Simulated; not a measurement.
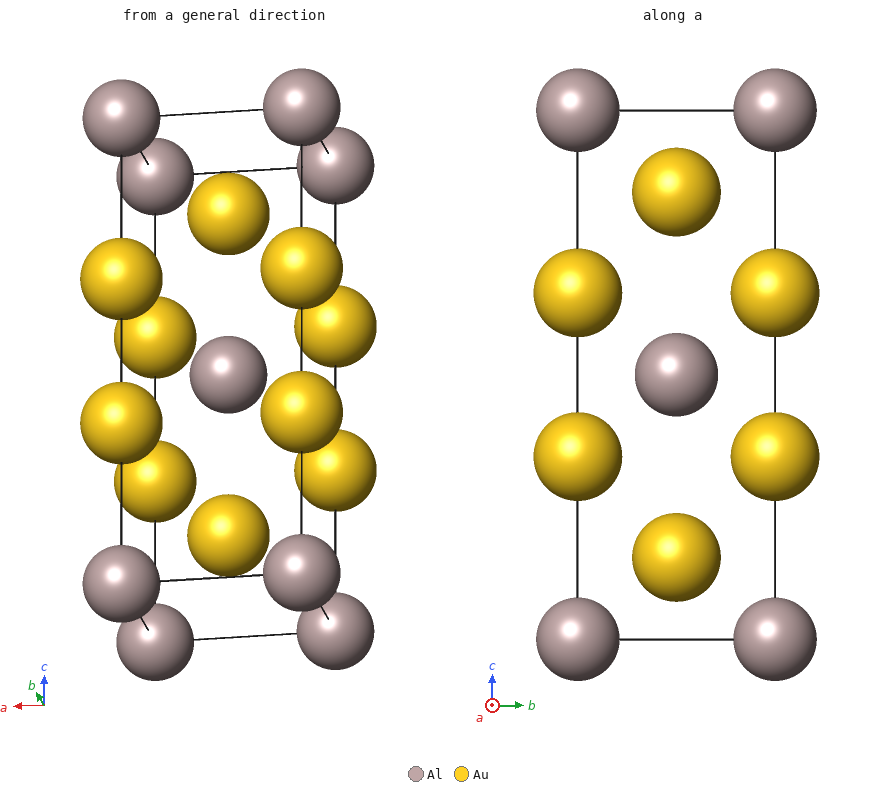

The image is a spheres-only drawing of a crystal, viewed from a general direction and along the a axis. The edges of the conventional unit cell are marked.

**What composition does the cell have?**

AlAu$_{2}$. The cell holds 2 Al, 4 Au, counting shared atoms by their share.

**What lattice type does the structure have?**

Body-centred tetragonal.

**Give the space group.**

I4/mmm (No. 139), with Al on 2a and Au on 4e.

The structure was taken from a structure listed in the Materials Project. The cell was then strained or its atoms displaced on purpose. The atoms were relaxed in a fixed cell with the program, DFT PBE, scalar-relativistic, plane waves, PAW.

The PBE relaxation behind this (6 atoms in its input) took 46 s of wall time on one thread (processor not recorded). The program was a development build.
